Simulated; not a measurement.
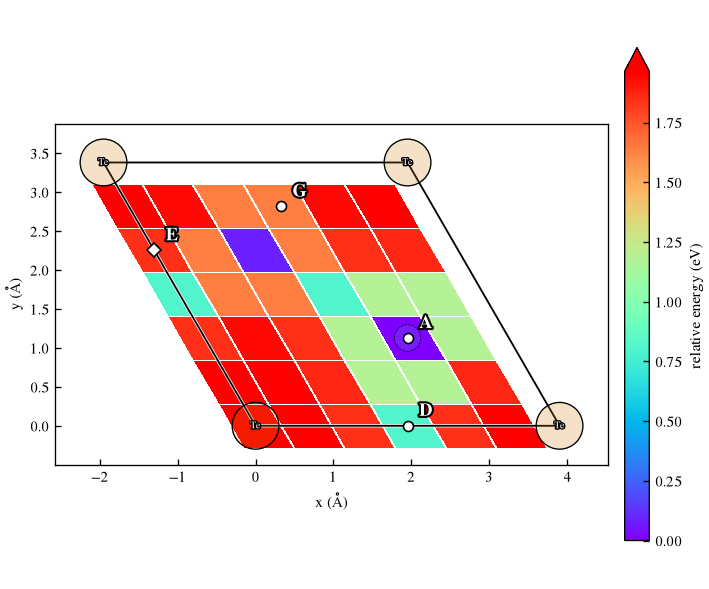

C on a two-dimensional sheet of HfTe₂ (1T type) (3 atoms of substrate and one adsorbate in a 1 × 1 cell). C is moved over the surface cell; relaxed at each place: the height of the adsorbate's atoms; substrate rigid; the origin of the map has the adsorbate above Te3. Places are given modulo a cell vector. The map is drawn in real space over the plane of the surface. Grid: 6 × 6 points; 10 points were computed and 26 follow by symmetry. Energies are in eV, from the lowest grid point. Energies and slopes of some neighbouring points disagree (a jump in structure or state, or too coarse a mesh). At some places the adsorbate sinks to or below the level of the top layer. The magnetic moment jumps between some neighbouring points. With one adsorbate in each 1 × 1 cell, its nearest image is 3.9 Å away, so neighbouring adsorbates interact. The calculation used DFT PBE+D3(BJ), scalar-relativistic, plane waves, PAW. Settings: cutoff 420 eV, k-mesh 9×9×1, gaussian smearing 0.1 eV, spin-polarised.

The picture shows one coloured cell a grid point, labelled circles for the atoms of the top layer and small ones for the second layer, the outline of one cell of the plane, one colour for all values above the top of the scale, lettered points.

Question: Is A the lowest point of the computed grid?

Answer: Yes. A, at a threefold hollow over a second-layer Hf atom, (4/6, 2/6) of the cell vectors, has the lowest energy of the grid.

Question: Rank the lettered points by energy, lowest first.

Answer: A (0.00 eV), D (0.81 eV), G (1.64 eV), E (1.85 eV).

PAW datasets: the set soft_1.

Run time: a run of the calculation behind this (4 atoms in its input) took 31 min of wall time on one thread of Intel Xeon Platinum 8488C (Sapphire Rapids). Command: `dft run input.yaml --threads 1 --pin off --max-ram 3072MiB --backend cpu --events-out ev --progress --plain --runs-dir out`. The host was shared, so the time is rough. The program was a development build.
